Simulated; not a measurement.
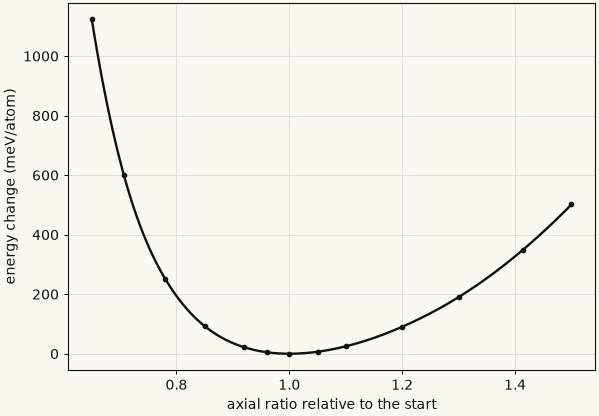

Plotted: energy change against relative axial ratio for CdS, space group Fm-3m (No. 225).

Structure:
```yaml
crystal:
  lattice:
    - [0.00000, 2.75324, 2.75324]
    - [2.75324, 0.00000, 2.75324]
    - [2.75324, 2.75324, 0.00000]
  atoms:
    - { symbol: Cd, position: [0.00000, 0.00000, 0.00000] }
    - { symbol: S, position: [0.50000, 0.50000, 0.50000] }
```

Calculation: deformation of a crystal at fixed volume, lengths along the axis scaled against those across it, fractional coordinates fixed, by plane-wave density functional theory with PAW datasets, free energies less that of the undisturbed cell, pressure positive in compression; scalar-relativistic. Level: PBE, no spin polarisation.

- wave cutoff: 420 eV
- k mesh: 12×12×12
- occupations: Gaussian
- smearing width: 0.03 eV
- k shift: (0, 0, 0) (mesh steps)
- start: as given
- path: tetragonal
- axis direction: (0, 0, 1) (Cartesian unit vector)

From this curve and the settings, what does the calculation give for the pressure and gap on the k mesh at the same points?

The pressure goes from 34.4 GPa at relative axial ratio 0.650 to 20.6 GPa at 1.500, not monotonically, with a low of −0.4 GPa at 1.000, and changes sign near 0.95 and 1.06. The gap on the k mesh is closed at 8 of the 13 points and is largest, 1.286 eV, at 0.650.

| axial ratio relative to the start | pressure (GPa) | gap on the k mesh (eV) |
| --- | --- | --- |
| 0.650 | 34.4 | 1.286 |
| 0.707 | 20.2 | 0.562 |
| 0.780 | 9.3 | 0.000 |
| 0.850 | 3.5 | 0.000 |
| 0.920 | 0.5 | 0.000 |
| 0.960 | −0.2 | 0.068 |
| 1.000 | −0.4 | 0.260 |
| 1.050 | −0.1 | 0.078 |
| 1.100 | 0.8 | 0.000 |
| 1.200 | 4.0 | 0.000 |
| 1.300 | 8.5 | 0.000 |
| 1.414 | 15.0 | 0.000 |
| 1.500 | 20.6 | 0.000 |

Limits of the calculation: gap closes along the scan on a mesh chosen for the insulator; narrow smearing for a metal; reference crystal is not relaxed.

Time and hardware: 13 of the runs behind this (PBE single point; inputs of 2 atoms) took 1.1 to 2.2 s of wall time each (median 2.1 s), on one thread (processor not recorded). The program was a development build.
